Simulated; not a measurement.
**Ti₉O₁₆ (charge +4): nudged elastic band (part 3 of 3)**

Ti₉O₁₆ (defect cell, 25 atoms in the cell, total charge +4); DFT PBE, scalar-relativistic, plane waves, PAW, no spin polarisation; cutoff 420 eV, 3×3×3 k-mesh, Gaussian smearing of 0.02 eV. The structure derives from an entry of the Crystallography Open Database.

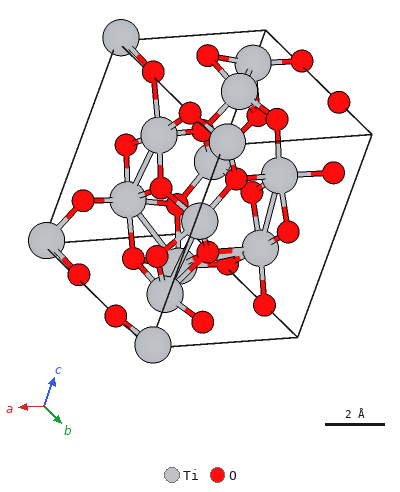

Fig. 1: The input geometry (ball-and-stick view of the cell of the calculation, seen at an oblique angle).

### The last band as extended XYZ, continued
```
25
Lattice="-4.6433 4.6433 0.0000 4.6433 4.6433 0.0000 0.0000 -4.6433 -5.9278" Properties=species:S:1:pos:R:3:forces:R:3 image=2 energy=-31657.32064
Ti    0.1232    4.6819   -2.9189   -0.0054   0.0053  -0.0010
Ti   -0.1672    4.9987   -0.0991    0.0058   0.0026   0.0013
Ti   -0.1396   -0.0307   -2.9189    0.0053  -0.0054  -0.0009
Ti    0.1508   -0.3475   -0.0991   -0.0058  -0.0030   0.0015
Ti    2.2908    2.4277   -1.5273    0.0017  -0.0065  -0.0173
Ti   -2.0399    2.4670   -4.3366   -0.0320  -0.0133  -0.0093
Ti   -2.3072    2.2235   -1.5273   -0.0015   0.0068  -0.0170
Ti    2.0235    2.1842   -4.3366    0.0321   0.0135  -0.0095
O     1.3590    1.3712   -2.8692    0.0293  -0.0270  -0.0041
O     1.4626    1.3439   -0.0010    0.0733  -0.0455  -0.0020
O    -3.1253    1.3909   -3.0218    0.0320  -0.0535   0.0553
O     1.3653    6.1015   -0.0290    0.0212  -0.0171   0.0113
O     0.8138    3.7430   -1.3406   -0.0519  -0.0657   0.0378
O     0.8639   -0.9829   -4.4712   -0.0594  -0.0475  -0.0111
O    -3.7525    3.6356   -1.6112   -0.0223  -0.0210  -0.0048
O     0.8284    3.6701   -4.3967    0.0024  -0.0163   0.0338
O     3.1090    3.2604   -3.0218   -0.0321   0.0533   0.0554
O     3.2616    3.1930   -0.0290   -0.0211   0.0173   0.0112
O    -1.3754    3.2800   -2.8692   -0.0293   0.0269  -0.0041
O    -1.4790    3.3073   -0.0010   -0.0731   0.0454  -0.0019
O    -0.9071    5.6590   -1.6112    0.0222   0.0210  -0.0049
O    -0.8448    0.9811   -4.3967   -0.0024   0.0164   0.0338
O    -0.8302    0.9082   -1.3406    0.0521   0.0655   0.0379
O     3.7630    0.9909   -4.4712    0.0592   0.0474  -0.0110
Ti   -0.0082   -2.3177   -5.3975   -0.0002   0.0004  -0.1801
25
Lattice="-4.6433 4.6433 0.0000 4.6433 4.6433 0.0000 0.0000 -4.6433 -5.9278" Properties=species:S:1:pos:R:3:forces:R:3 image=3 energy=-31657.25435
Ti    0.1134    4.6860   -2.9185    0.0068  -0.0033  -0.0030
Ti   -0.1553    4.9776   -0.1089    0.0037   0.0103   0.0155
Ti   -0.1257   -0.0307   -2.9185   -0.0068   0.0030  -0.0028
Ti    0.1429   -0.3222   -0.1089   -0.0035  -0.0106   0.0156
Ti    2.2787    2.4472   -1.5273    0.0032   0.0069   0.0028
Ti   -1.9996    2.4768   -4.3369    0.0105  -0.0035  -0.0154
Ti   -2.2911    2.2081   -1.5273   -0.0031  -0.0066   0.0030
Ti    1.9872    2.1786   -4.3369   -0.0105   0.0038  -0.0157
O     1.3275    1.3993   -2.8489    0.0005  -0.0026  -0.0013
O     1.3999    1.3960    0.0074   -0.0074   0.0039   0.0150
O    -3.1695    1.4489   -3.0646   -0.0074   0.0034   0.0010
O     1.3542    6.1215   -0.0397   -0.0014  -0.0016  -0.0036
O     0.8726    3.8076   -1.3813   -0.0034  -0.0074  -0.0011
O     0.9255   -0.9095   -4.4532   -0.0040  -0.0076  -0.0150
O    -3.7211    3.6614   -1.5969    0.0025   0.0006   0.0015
O     0.8433    3.6881   -4.4061    0.0016  -0.0014   0.0036
O     3.1572    3.2065   -3.0646    0.0073  -0.0035   0.0012
O     3.2767    3.1771   -0.0397    0.0014   0.0016  -0.0037
O    -1.3399    3.2560   -2.8489   -0.0006   0.0025  -0.0015
O    -1.4123    3.2593    0.0074    0.0077  -0.0040   0.0151
O    -0.9345    5.6373   -1.5969   -0.0026  -0.0005   0.0013
O    -0.8556    0.9673   -4.4062   -0.0016   0.0014   0.0037
O    -0.8850    0.8477   -1.3813    0.0036   0.0073  -0.0011
O     3.7055    0.9216   -4.4532    0.0039   0.0075  -0.0150
Ti   -0.0062   -2.3156   -5.1868   -0.0001   0.0003   0.0000
25
Lattice="-4.6433 4.6433 0.0000 4.6433 4.6433 0.0000 0.0000 -4.6433 -5.9278" Properties=species:S:1:pos:R:3:forces:R:3 image=4 energy=-31657.32064
Ti    0.0979    4.6740   -2.9185   -0.0066  -0.0017   0.0171
Ti   -0.1456    4.9413   -0.1092    0.0135  -0.0322   0.0094
Ti   -0.1063   -0.0145   -2.9185    0.0067   0.0015   0.0172
Ti    0.1372   -0.2818   -0.1092   -0.0133   0.0319   0.0094
Ti    2.2828    2.4611   -1.5269   -0.0053  -0.0052   0.0009
Ti   -1.9743    2.4888   -4.3467    0.0027  -0.0057  -0.0012
Ti   -2.2911    2.1984   -1.5269    0.0053   0.0054   0.0011
Ti    1.9660    2.1707   -4.3467   -0.0029   0.0059  -0.0015
O     1.3058    1.4308   -2.8347   -0.0210   0.0223   0.0049
O     1.3305    1.4577    0.0254   -0.0473   0.0594   0.0110
O    -3.2301    1.5078   -3.1052   -0.0657   0.0519  -0.0379
O     1.3403    6.1364   -0.0491   -0.0163  -0.0024  -0.0337
O     0.9306    3.8559   -1.4240    0.0535   0.0320  -0.0554
O     0.9776   -0.8427   -4.4449    0.0453   0.0732   0.0019
O    -3.6931    3.6969   -1.5766    0.0269   0.0293   0.0042
O     0.8632    3.7032   -4.4169    0.0172   0.0211  -0.0112
O     3.2217    3.1517   -3.1052    0.0655  -0.0520  -0.0378
O     3.2946    3.1663   -0.0491    0.0163   0.0025  -0.0339
O    -1.3141    3.2287   -2.8347    0.0210  -0.0222   0.0048
O    -1.3389    3.2018    0.0254    0.0475  -0.0593   0.0111
O    -0.9586    5.6058   -1.5766   -0.0270  -0.0293   0.0040
O    -0.8716    0.9563   -4.4169   -0.0172  -0.0212  -0.0112
O    -0.9389    0.8036   -1.4240   -0.0534  -0.0321  -0.0553
O     3.6574    0.8589   -4.4449   -0.0455  -0.0732   0.0020
Ti   -0.0042   -2.3135   -4.9761    0.0000   0.0003   0.1801
25
Lattice="-4.6433 4.6433 0.0000 4.6433 4.6433 0.0000 0.0000 -4.6433 -5.9278" Properties=species:S:1:pos:R:3:forces:R:3 image=5 energy=-31657.40674
Ti    0.0656    4.6386   -2.9161   -0.0065  -0.0220   0.0336
Ti   -0.1406    4.8795   -0.1073    0.0052  -0.0141   0.0121
Ti   -0.0699    0.0250   -2.9161    0.0064   0.0219   0.0336
Ti    0.1363   -0.2159   -0.1073   -0.0053   0.0140   0.0120
Ti    2.3082    2.4713   -1.5367   -0.0020  -0.0211  -0.0016
Ti   -1.9595    2.4812   -4.3817   -0.0237  -0.0186   0.0125
Ti   -2.3125    2.1923   -1.5367    0.0021   0.0212  -0.0015
Ti    1.9553    2.1825   -4.3817    0.0235   0.0184   0.0124
O     1.2872    1.4803   -2.8393   -0.0088   0.0148  -0.0253
O     1.2798    1.5234    0.0604   -0.0064   0.0386   0.0127
O    -3.2990    1.5558   -3.1151   -0.0324   0.0211  -0.0081
O     1.3124    6.1501   -0.0618   -0.0214  -0.0110  -0.0278
O     0.9782    3.8831   -1.4533    0.0189   0.0039  -0.0252
O     1.0152   -0.7909   -4.4364    0.0108   0.0186  -0.0112
O    -3.6525    3.7574   -1.5536    0.0157   0.0213  -0.0059
O     0.8970    3.7338   -4.4304    0.0103   0.0262  -0.0039
O     3.2947    3.1078   -3.1151    0.0324  -0.0210  -0.0080
O     3.3266    3.1568   -0.0619    0.0215   0.0111  -0.0278
O    -1.2915    3.1833   -2.8392    0.0088  -0.0149  -0.0255
O    -1.2841    3.1402    0.0605    0.0065  -0.0385   0.0127
O    -0.9951    5.5495   -1.5536   -0.0156  -0.0213  -0.0059
O    -0.9013    0.9298   -4.4304   -0.0102  -0.0261  -0.0039
O    -0.9825    0.7805   -1.4533   -0.0188  -0.0040  -0.0252
O     3.6238    0.8112   -4.4364   -0.0108  -0.0186  -0.0112
Ti   -0.0021   -2.3115   -4.7821    0.0000  -0.0002   0.0762
25
Lattice="-4.6433 4.6433 0.0000 4.6433 4.6433 0.0000 0.0000 -4.6433 -5.9278" Properties=species:S:1:pos:R:3:forces:R:3 image=6 energy=-31657.42519
Ti    0.0007    4.5679   -2.9059    0.0001   0.0014   0.0004
Ti   -0.1323    4.8075   -0.1031    0.0024  -0.0019   0.0005
Ti   -0.0011    0.0997   -2.9059    0.0002  -0.0016   0.0006
Ti    0.1319   -0.1398   -0.1031   -0.0011   0.0026   0.0012
Ti    2.3622    2.4831   -1.5752   -0.0003   0.0009  -0.0009
Ti   -1.9583    2.4377   -4.4556   -0.0059   0.0021   0.0004
Ti   -2.3624    2.1847   -1.5752    0.0002  -0.0004  -0.0027
Ti    1.9579    2.2298   -4.4555    0.0070  -0.0005  -0.0010
O     1.3055    1.5265   -2.8727    0.0018   0.0023   0.0012
O     1.2724    1.5624    0.1290   -0.0004   0.0010   0.0003
O    -3.3520    1.5620   -3.0836    0.0023   0.0019   0.0031
O     1.2829    6.1514   -0.0809    0.0014   0.0007  -0.0010
O     0.9788    3.8644   -1.4580    0.0000  -0.0001  -0.0012
O     1.0352   -0.7671   -4.4249   -0.0006  -0.0021  -0.0008
O    -3.6138    3.8153   -1.5291    0.0018  -0.0024  -0.0024
O     0.9134    3.7651   -4.4361   -0.0007   0.0008   0.0014
O     3.3517    3.1058   -3.0836   -0.0030  -0.0026   0.0025
O     3.3601    3.1596   -0.0808   -0.0023  -0.0015  -0.0028
O    -1.3057    3.1411   -2.8728   -0.0022  -0.0018   0.0015
O    -1.2725    3.1054    0.1289   -0.0010  -0.0016   0.0008
O    -1.0297    5.4957   -1.5292   -0.0024   0.0031  -0.0016
O    -0.9137    0.9026   -4.4362    0.0021  -0.0016   0.0021
O    -0.9791    0.8034   -1.4579    0.0005  -0.0004  -0.0016
O     3.6079    0.7916   -4.4250   -0.0007   0.0015  -0.0005
Ti   -0.0002   -2.3094   -4.6262    0.0007   0.0003   0.0004
```

This output came from the following input.

### The input
```yaml
crystal:
  lattice:
    - [-4.6432750096, 4.6432750096, 0.0]
    - [4.6432750096, 4.6432750096, 0.0]
    - [0.0, -4.6432750096, -5.9277640514]
  atoms:
    - { symbol: Ti, position: [0.7229926043, 0.7524909043, 0.4842675417] }
    - { symbol: Ti, position: [0.5507963697, 0.5258110079, -0.0016423924] }
    - { symbol: Ti, position: [0.2638861192, 0.2291070366, 0.4842642379] }
    - { symbol: Ti, position: [-0.0498720912, -0.0301034063, -0.0016316909] }
    - { symbol: Ti, position: [0.1218557675, 0.6380813071, 0.2597766501] }
    - { symbol: Ti, position: [0.8654589918, 0.3955691652, 0.7326134984] }
    - { symbol: Ti, position: [0.640513087, 0.1190357602, 0.2597822575] }
    - { symbol: Ti, position: [0.3697347584, 0.834370995, 0.732608949] }
    - { symbol: O, position: [0.2269295496, 0.5433419024, 0.4920321252] }
    - { symbol: O, position: [-0.024488417, 0.3050201038, 0.003520514] }
    - { symbol: O, position: [0.7331111257, 0.0600822421, 0.5040551823] }
    - { symbol: O, position: [0.4996180398, 0.8052363989, 0.0016316909] }
    - { symbol: O, position: [0.4221493781, 0.585755465, 0.2298011062] }
    - { symbol: O, position: [0.1911392515, 0.3546498528, 0.7717685196] }
    - { symbol: O, position: [0.9376497368, 0.1088888972, 0.2653764489] }
    - { symbol: O, position: [0.6687234804, 0.8439248825, 0.7363554273] }
    - { symbol: O, position: [0.2735497222, 0.9413004387, 0.5040421043] }
    - { symbol: O, position: [0.0046093338, 0.6937375456, 0.0016407551] }
    - { symbol: O, position: [0.7677154918, 0.4460377918, 0.4920477153] }
    - { symbol: O, position: [0.530636222, 0.1958344732, 0.0035301266] }
    - { symbol: O, position: [0.8303179677, 0.6538320757, 0.2653575664] }
    - { symbol: O, position: [0.5702537088, 0.3897756031, 0.736374552] }
    - { symbol: O, position: [0.3102734482, 0.1413818735, 0.2298071204] }
    - { symbol: O, position: [0.0832504814, 0.9144510603, 0.7717505702] }
    - { symbol: Ti, position: [0.2360906602, 0.2334478019, 0.9695734573] }
total_charge: 4
basis:
  ecutwfc: 420
  xc_grid: 2
kpoints:
  mp_grid: { grid: [3, 3, 3], shift: [0.0, 0.0, 0.0] }
hamiltonian:
  xc: pbe
scf:
  occupations: { method: gaussian, width: 0.02 }
output:
  forces: true
neb:
  images: 5
  f_tol: 0.05
  max_iterations: 70
  order_check: false
  final_atoms:
    - { symbol: Ti, position: [0.7369186929, 0.7370791174, 0.4902233499] }
    - { symbol: Ti, position: [0.540629005, 0.5121258093, 0.017391051] }
    - { symbol: Ti, position: [0.2559642398, 0.2557308295, 0.4902177425] }
    - { symbol: Ti, position: [-0.0205691652, 0.0078454933, 0.0173865016] }
    - { symbol: Ti, position: [0.1458929634, 0.6546218813, 0.2657357621] }
    - { symbol: Ti, position: [0.8491889921, 0.4274387622, 0.7516423924] }
    - { symbol: Ti, position: [0.6225090957, 0.1137250626, 0.2657324583] }
    - { symbol: Ti, position: [0.4051034063, 0.8267595997, 0.7516316909] }
    - { symbol: O, position: [0.2661111028, 0.5472732878, 0.4846235511] }
    - { symbol: O, position: [0.0203501472, 0.2943707319, -0.0217685196] }
    - { symbol: O, position: [0.789244535, 0.0673482718, 0.5201988938] }
    - { symbol: O, position: [0.5310751175, 0.8073680531, 0.0136445727] }
    - { symbol: O, position: [0.4336995613, 0.6445076179, 0.2459578957] }
    - { symbol: O, position: [0.1791655268, 0.4021060953, 0.7464698734] }
    - { symbol: O, position: [0.9289622082, 0.1506677765, 0.2579522847] }
    - { symbol: O, position: [0.6812624544, 0.8779685787, 0.7483592449] }
    - { symbol: O, position: [0.2336181265, 0.9554663278, 0.5201928796] }
    - { symbol: O, position: [-0.0147756031, 0.7088791568, 0.013625448] }
    - { symbol: O, position: [0.7211679243, 0.4399604013, 0.4846424336] }
    - { symbol: O, position: [0.4605489397, 0.1864999112, -0.0217505702] }
    - { symbol: O, position: [0.8316580976, 0.6098974244, 0.2579678748] }
    - { symbol: O, position: [0.5697636011, 0.372986349, 0.7483683091] }
    - { symbol: O, position: [0.3149177579, 0.1040559434, 0.2459448177] }
    - { symbol: O, position: [0.0699798962, 0.846991069, 0.746479486] }
    - { symbol: Ti, position: [0.1415521981, 0.1415172029, 0.7804265427] }
```

Run as:
```bash
dft run input.yaml --threads 4 --pin off --max-ram 10240MiB --backend cpu --events-out ev --progress --plain --runs-dir out
```

### Summary

- outcome: converged
- highest image above the start: 0.171 eV
- highest image above the end: 0.171 eV
- electrons treated: 200
- hardware: 4 threads of AMD EPYC (Zen 5), 64 GiB of memory available, shared host
- wall time: 4.2 min (CPU time 11 min)
- peak memory: 2.7 GiB

### Notes

Whether the highest image is a saddle point, and of what order, was not checked.
